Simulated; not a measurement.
**Single-point calculation of Ti6N6O (part 2 of 2)**

The same run, continued: Ti6N6O (slab, 26 atoms in the cell); DFT PBE+D3(BJ), scalar-relativistic, plane waves, PAW, no spin polarisation; cutoff 420 eV, 3×3×1 k-mesh, Gaussian smearing of 0.1 eV. The structure derives from an entry of the Crystallography Open Database. It belongs to a series of runs on one base structure; here: the whole at its places in the relaxed adsorbed structure.

Output, continued:
```
  k-point 0: bands = ["-55.4016", "-55.3924", "-55.3588", "-55.3557", "-55.3478", "-55.3185", "-55.3120", "-55.2788", "-55.1406", "-55.1151", "-55.0998", "-55.0649", "-31.9850", "-31.9729", "-31.9346", "-31.9230", "-31.8983", "-31.8355", "-31.8298", "-31.8255", "-31.8067", "-31.8031", "-31.7672", "-31.7560", "-31.7385", "-31.7333", "-31.7263", "-31.7191", "-31.5379", "-31.5336", "-31.5081", "-31.5064", "-31.5035", "-31.4987", "-31.4608", "-31.4583", "-31.4184", "-31.4182", "-31.4130", "-31.3896", "-31.3813", "-31.3776", "-31.3166", "-31.3120", "-31.2856", "-31.2722", "-31.2671", "-31.2568", "-20.3084", "-14.3021", "-13.3073", "-13.1719", "-13.0304", "-12.8675", "-12.6493", "-12.5889", "-12.5678", "-12.1669", "-12.0311", "-12.0162", "-11.5393", "-11.5335", "-5.1671", "-5.1438", "-5.1026", "-4.9377", "-4.8518", "-4.1818", "-4.0443", "-3.4310", "-3.4208", "-3.4185", "-3.3876", "-3.2451", "-3.1282", "-3.0291", "-2.8322", "-2.7937", "-2.6366", "-2.6318", "-2.4332", "-2.4198", "-2.3970", "-2.3960", "-2.3699", "-2.2498", "-2.2021", "-2.1831", "-1.7071", "-1.3448", "-1.2455", "-1.1433", "-0.9859", "-0.8779", "-0.8509", "-0.7962", "-0.2783", "-0.1454", "-0.1333", "0.1755", "0.4224", "0.4930", "0.5416", "0.5922", "0.6828", "1.0382", "1.2740", "1.6137", "2.5012", "2.7435", "2.8263", "2.9673", "3.0791", "3.2936", "3.3696", "3.4030", "3.5172", "3.6196", "3.7130", "3.7286", "3.7299", "3.9570", "3.9734", "3.9897", "4.0217", "4.0935", "4.1214", "4.1302", "4.2010", "4.3736", "4.3921", "4.4884", "4.5799", "4.6023"]
  k-point 1: bands = ["-55.3909", "-55.3844", "-55.3692", "-55.3640", "-55.3389", "-55.3210", "-55.3088", "-55.2889", "-55.1376", "-55.1097", "-55.1024", "-55.0704", "-31.9472", "-31.9229", "-31.8905", "-31.8856", "-31.8709", "-31.8371", "-31.8220", "-31.8164", "-31.7899", "-31.7619", "-31.7577", "-31.7548", "-31.7452", "-31.7375", "-31.6991", "-31.6577", "-31.6030", "-31.5662", "-31.5573", "-31.5031", "-31.4962", "-31.4933", "-31.4866", "-31.4699", "-31.4500", "-31.4493", "-31.4422", "-31.4112", "-31.3712", "-31.3565", "-31.3427", "-31.3406", "-31.3160", "-31.3011", "-31.2840", "-31.2571", "-20.3065", "-13.9685", "-13.2716", "-13.1266", "-12.9231", "-12.9047", "-12.7475", "-12.5396", "-12.5016", "-12.2894", "-12.1956", "-12.0017", "-11.9166", "-11.6828", "-5.0046", "-4.7317", "-4.5123", "-4.4748", "-4.2364", "-3.9152", "-3.8379", "-3.5372", "-3.4951", "-3.4041", "-3.3394", "-3.2872", "-3.1632", "-2.9626", "-2.7396", "-2.6982", "-2.6858", "-2.5687", "-2.5109", "-2.4182", "-2.2624", "-2.2077", "-2.1794", "-2.0810", "-2.0359", "-1.9963", "-1.8516", "-1.7603", "-1.7003", "-1.6687", "-1.6340", "-1.3915", "-1.3516", "-1.2040", "-1.1614", "-0.9950", "-0.7865", "-0.6515", "-0.4796", "0.4994", "1.0593", "1.2765", "1.3396", "1.8017", "1.9226", "2.2851", "2.5171", "2.6547", "2.7459", "2.9400", "2.9513", "3.0894", "3.1651", "3.1725", "3.1876", "3.3375", "3.4823", "3.6225", "3.6524", "3.8789", "3.9496", "3.9895", "4.0576", "4.0771", "4.1601", "4.2757", "4.2986", "4.3809", "4.4755", "4.5475", "4.6046", "4.7048"]
  k-point 2: bands = ["-55.3937", "-55.3895", "-55.3552", "-55.3535", "-55.3532", "-55.3220", "-55.3174", "-55.2813", "-55.1351", "-55.1205", "-55.0917", "-55.0732", "-31.9369", "-31.9295", "-31.8981", "-31.8781", "-31.8651", "-31.8447", "-31.8303", "-31.8223", "-31.8140", "-31.7856", "-31.7631", "-31.7558", "-31.7369", "-31.7157", "-31.6974", "-31.6401", "-31.6002", "-31.5650", "-31.5589", "-31.5159", "-31.4925", "-31.4805", "-31.4718", "-31.4684", "-31.4544", "-31.4373", "-31.4347", "-31.3980", "-31.3923", "-31.3658", "-31.3567", "-31.3321", "-31.3105", "-31.3058", "-31.2797", "-31.2583", "-20.3081", "-13.9706", "-13.1811", "-13.1492", "-13.0419", "-12.8735", "-12.6907", "-12.5835", "-12.4984", "-12.2888", "-12.1860", "-12.0249", "-11.8932", "-11.6884", "-5.0203", "-4.7624", "-4.4927", "-4.4757", "-4.2684", "-3.8009", "-3.7768", "-3.6263", "-3.5384", "-3.5229", "-3.3595", "-3.3285", "-3.1465", "-2.7921", "-2.7900", "-2.7169", "-2.7127", "-2.5801", "-2.5477", "-2.4217", "-2.2745", "-2.1859", "-2.1733", "-2.0330", "-2.0230", "-1.9836", "-1.7933", "-1.7684", "-1.7585", "-1.6754", "-1.6280", "-1.4714", "-1.3197", "-1.1181", "-1.1061", "-1.0147", "-0.7727", "-0.5646", "-0.4036", "0.4782", "0.6204", "1.2922", "1.4176", "1.8039", "1.9545", "2.4414", "2.5043", "2.6364", "2.7334", "2.9609", "3.0397", "3.0740", "3.1254", "3.2193", "3.2622", "3.3616", "3.6153", "3.6218", "3.7852", "3.7939", "3.8908", "4.0375", "4.0420", "4.0736", "4.2005", "4.2168", "4.3040", "4.3699", "4.4464", "4.5360", "4.5811", "4.6661"]
  k-point 4: bands = ["-55.3840", "-55.3813", "-55.3633", "-55.3612", "-55.3458", "-55.3269", "-55.3120", "-55.2916", "-55.1313", "-55.1160", "-55.0953", "-55.0777", "-31.9019", "-31.8977", "-31.8692", "-31.8410", "-31.8356", "-31.8290", "-31.8161", "-31.7677", "-31.7524", "-31.7517", "-31.7464", "-31.7382", "-31.7291", "-31.7071", "-31.6877", "-31.6572", "-31.6087", "-31.5826", "-31.5643", "-31.5549", "-31.5459", "-31.5222", "-31.5174", "-31.5064", "-31.4762", "-31.4543", "-31.4453", "-31.4335", "-31.3667", "-31.3622", "-31.3486", "-31.3431", "-31.3307", "-31.3261", "-31.3055", "-31.2933", "-20.3063", "-13.7230", "-13.2523", "-13.1552", "-13.0772", "-12.8837", "-12.6863", "-12.4512", "-12.3865", "-12.3323", "-12.3059", "-12.0051", "-11.9273", "-11.8805", "-4.9912", "-4.3245", "-4.2926", "-4.1384", "-4.1069", "-4.0686", "-3.7456", "-3.6505", "-3.5741", "-3.4280", "-3.3002", "-3.2716", "-3.1497", "-3.0932", "-2.7418", "-2.7065", "-2.6521", "-2.5468", "-2.5280", "-2.4159", "-2.3237", "-2.2715", "-2.2347", "-2.1876", "-2.1442", "-2.1113", "-2.0825", "-1.9768", "-1.8849", "-1.7408", "-1.5635", "-1.4779", "-1.4588", "-1.3709", "-1.1725", "-1.0177", "-0.8067", "-0.7441", "-0.4433", "0.4826", "0.8324", "1.3598", "1.9821", "2.0244", "2.0431", "2.3038", "2.6666", "2.8536", "2.9904", "3.1044", "3.2402", "3.3393", "3.3590", "3.4346", "3.4921", "3.5158", "3.6088", "3.6537", "3.7554", "3.7849", "3.8460", "3.9928", "4.0222", "4.1027", "4.1646", "4.2098", "4.2448", "4.2748", "4.3892", "4.4064", "4.4411", "4.4785"]
```

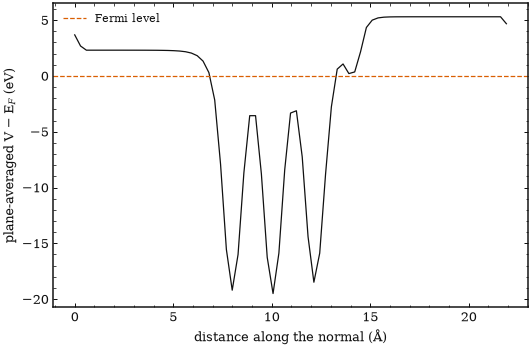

Plane average of the electrostatic potential energy of an electron across the cell, from the Fermi level. The vacuum level lies 5.30 eV above the Fermi level on the upper side and 2.31 eV on the lower.

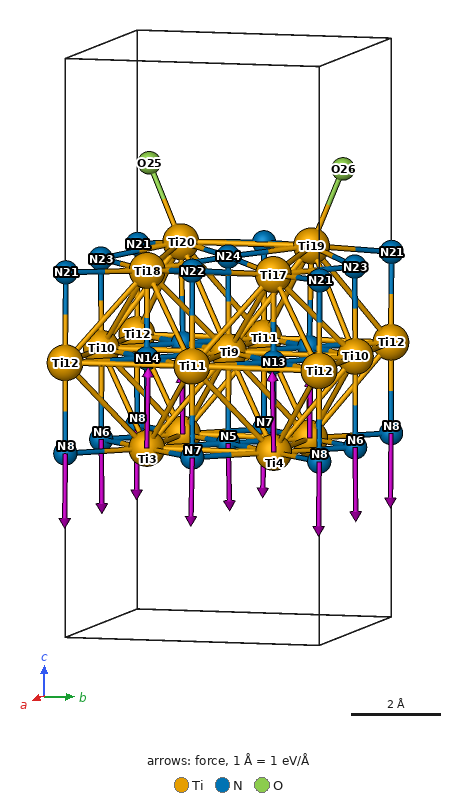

Forces on the atoms as pink arrows (ball-and-stick view of the cell of the calculation, with the vacuum cut short, seen slightly off an axis; atoms are numbered from 1 in the order of the input); the smallest are left out. The largest act on Ti3, Ti4 (1.87 eV/Å); N6, N8 (1.71 eV/Å); N5, N7 (1.57 eV/Å); Ti1, Ti2 (1.42 eV/Å). The geometry is not a stationary point of this energy.

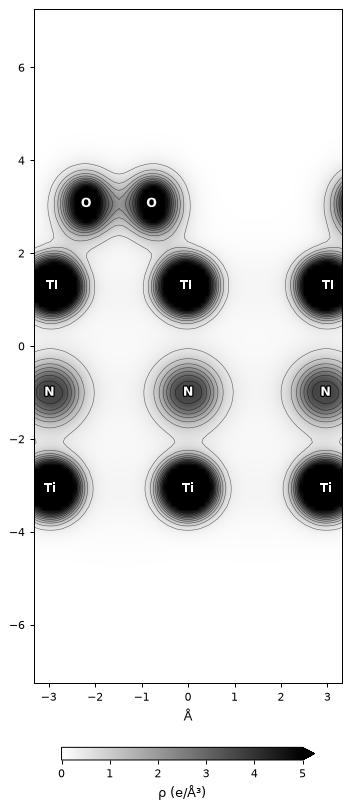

Valence electron density on the (100) plane of the calculation cell, a cut from vacuum to vacuum. Atoms in the plane: Ti, N and O. O–O (1.41 Å): ρ is about 2.1 e/Å³ halfway. Ti–O (1.92 Å): the density is about 0.83 e/Å³ at the midpoint. Ti–Ti (2.89 Å): ρ is about 0.2 e/Å³ halfway. Ti–N (2.07 Å): ρ at the midpoint is about 0.59 e/Å³. Ti–N (2.07 Å): ρ is about 0.59 e/Å³ halfway. The density dies away to nearly zero in the vacuum. The fields are those of the smooth PAW valence density.

Run time: the PBE+D3(BJ) single point behind this (26 atoms in its input) took 3.2 s of wall time on 8 threads of AMD EPYC 9R45 (Zen 5), with a peak memory of 2.5 GiB. Command: `dft run input.yaml --threads 8 --pin off --max-ram 20480MiB --backend cpu --events-out ev --progress --plain --runs-dir out`. The host was shared, and the program was a development build.
